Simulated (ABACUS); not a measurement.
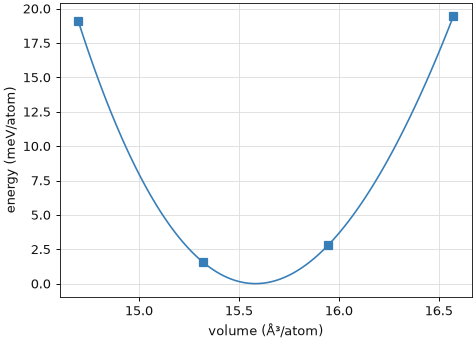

The plot gives the computed energy against volume.

How it was computed, with ABACUS 3.10.1: DFT in plane waves or numerical atomic orbitals with pseudopotentials, no spin polarisation; energies at scaled volumes of the given cell, shape and fractions fixed, counted from the fit's minimum, third-order Birch-Murnaghan fit. Level: WC.

**For which of these solids was it computed?**
A. TiAl₃, I4/mmm (No. 139)
B. HPbNO₄, P1 (No. 1)
C. RbBr, Fm-3m (No. 225)

A, TiAl₃: energy from 1.54 meV/atom to 19.45 meV/atom, V0 15.58 Å³/atom, B0 110 GPa. The others give: HPbNO₄, energy from 0.10 meV/atom to 32.32 meV/atom, V0 15.98 Å³/atom, B0 81 GPa; RbBr, energy from 0.12 meV/atom to 9.42 meV/atom, V0 40.7 Å³/atom, B0 12.8 GPa.

For HPbNO₄, limits of the calculation: home made orbitals; spin-orbit coupling left out, heavy elements; the atomic fractions, and in a volume scan the shape, are frozen while scaling, which makes layered, chain and framework solids too stiff.

For TiAl₃, limits of the calculation: the atomic fractions, and in a volume scan the shape, are frozen while scaling, which makes layered, chain and framework solids too stiff.

Cost: 14 of the runs behind this (WC equation of state; inputs of 2 to 7 atoms) took 4.4 to 89 s of wall time each (median 22 s), on 4 MPI ranks of Intel Xeon Platinum 8259CL (Skylake/Cascade Lake) or Intel Xeon Platinum 8488C (Sapphire Rapids). Launch command of the longest: `OMP_NUM_THREADS=1 mpirun -np 4 abacus > log`. The hosts were shared with other jobs.
